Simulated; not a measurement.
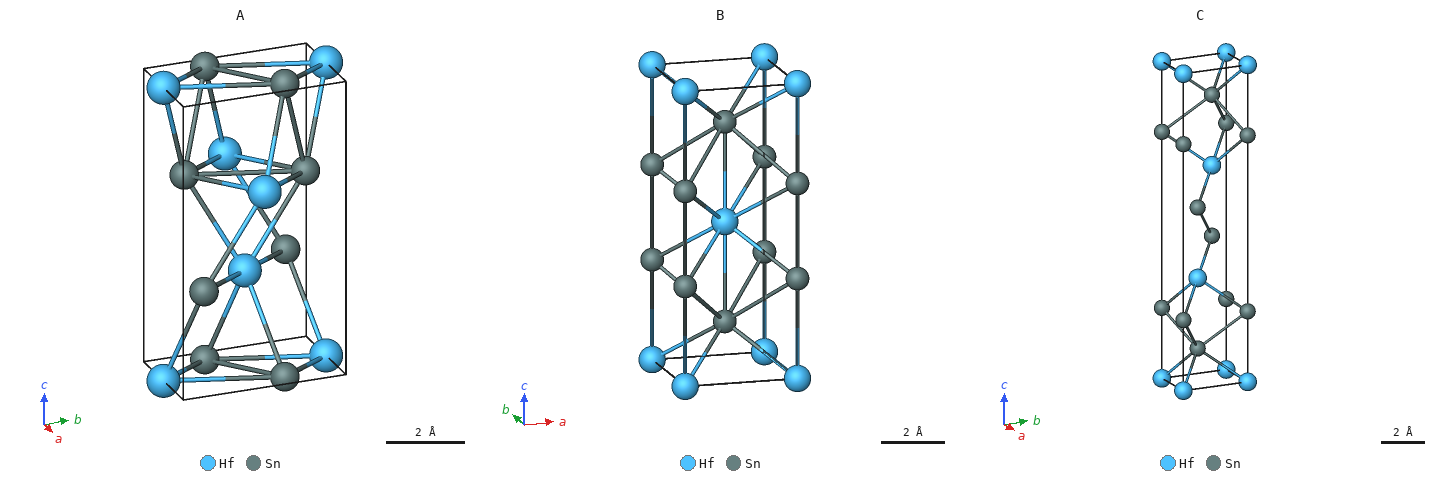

Three structures of HfSn₂, each relaxed to rest (conventional cells in solid outline, small ones repeated, each panel with its own scale). Method: DFT PBE, scalar-relativistic, plane waves, PAW, without spin polarisation.

### What are the structures shown?

A: 9 atoms a cell on a primitive hexagonal lattice, P6_222; B: 6 atoms a cell on a body-centred tetragonal lattice, I4/mmm; C: 9 atoms a cell on a rhombohedral (trigonal R) lattice, R-3m.

### Which of these is lowest in energy, and how far above it do the others lie?

A, then B (+116 meV/atom) and C (+296 meV/atom), energies at zero smearing.

### Collect the results in a table.

| panel | structure | E − E(lowest) (meV/atom) | volume (Å³/atom) | gap (eV) |
| --- | --- | --- | --- | --- |
| A | P6_222 | 0 | 22.7 | metal |
| B | I4/mmm | 116 | 23.1 | metal |
| C | R-3m | 296 | 25.9 | metal |

Some of these may be structure types tried for this composition rather than known phases, and the most stable form need not be among them. Gaps are taken on the k-mesh, the band path or extra points of each run.

Cost: 3 timed runs behind this (PBE cell relaxation; inputs of 3 to 9 atoms) took 1.7 to 13 min of wall time each, on one thread of various Arm Neoverse and Intel Xeon processors. Launch command: `dft run input.yaml --threads 1 --pin off --max-ram 2560MiB --backend cpu --events-out ev --progress --plain --runs-dir out`. The hosts were shared, and the program was a development build.
